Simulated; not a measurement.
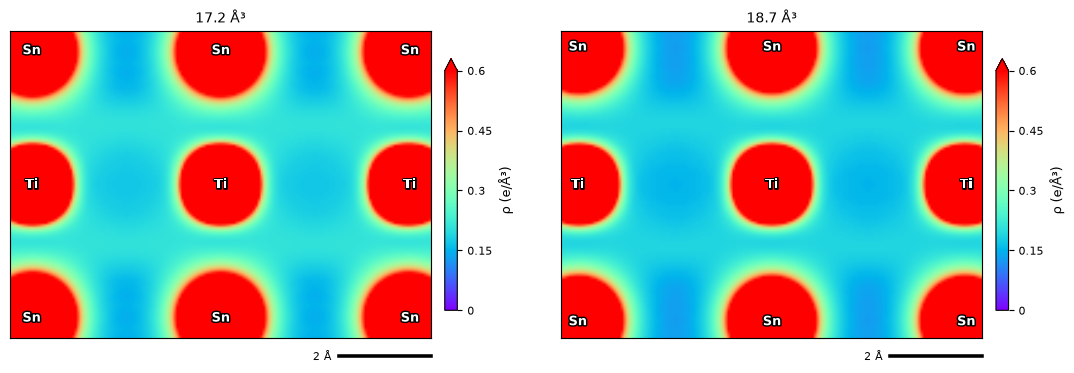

Ti3Sn. The valence charge density (pseudo) of cells scaled evenly to different volumes (given per atom above each panel), on the (101) plane of each (indices in the axes of the cell below), at one length scale and on one colour scale.

A structure from a database of computed crystals, not necessarily the ambient phase.

Method: Kohn-Sham DFT of a periodic cell, r2SCAN, built-in PAW.

In a PAW calculation such maps are meaningful between the atoms, not at the nuclei.

The largest cell:

```
Sn Ti
1.0
     4.21163    0.00000    0.00000
     0.00000    4.21163    0.00000
     0.00000    0.00000    4.21163
Sn Ti
1 3
Direct
  0.00000 0.00000 0.00000
  0.00000 0.50000 0.50000
  0.50000 0.00000 0.50000
  0.50000 0.50000 0.00000
```

| volume (Å³/atom) | Ti–Sn contact in the plane (Å) | ρ at its midpoint (e/Å³) | pressure (GPa) | 
| --- | --- | --- | --- |
| 17.24 | 2.900 | 0.237 | 5.1 | 
| 18.32 | 2.959 | ? | ? | 
| 18.68 | 2.978 | 0.214 | −4.6 | 

Q: What values belong in the row with question marks?

A: Over the known rows ln ρ falls by 1.31 per Å of Ti–Sn distance (the line through the two), which gives 0.219 e/Å³ at 2.959 Å; the calculation gives 0.219 e/Å³. For the pressure, a straight line in volume between the neighbouring rows gives −2.2 GPa; the calculation gives −2.5, lower because pressure rises ever faster on compression.

Cost: 3 timed runs behind this (r2SCAN single point; inputs of 4 atoms) took 3.5 to 6 s of wall time each, on 2 threads of AMD EPYC 7R43 (Zen 3). Launch command: `dft run input.yaml --threads 2 --pin off --max-ram 5632MiB --backend cpu --events-out ev --progress --plain --runs-dir out`. The hosts were shared, and the program was a development build.
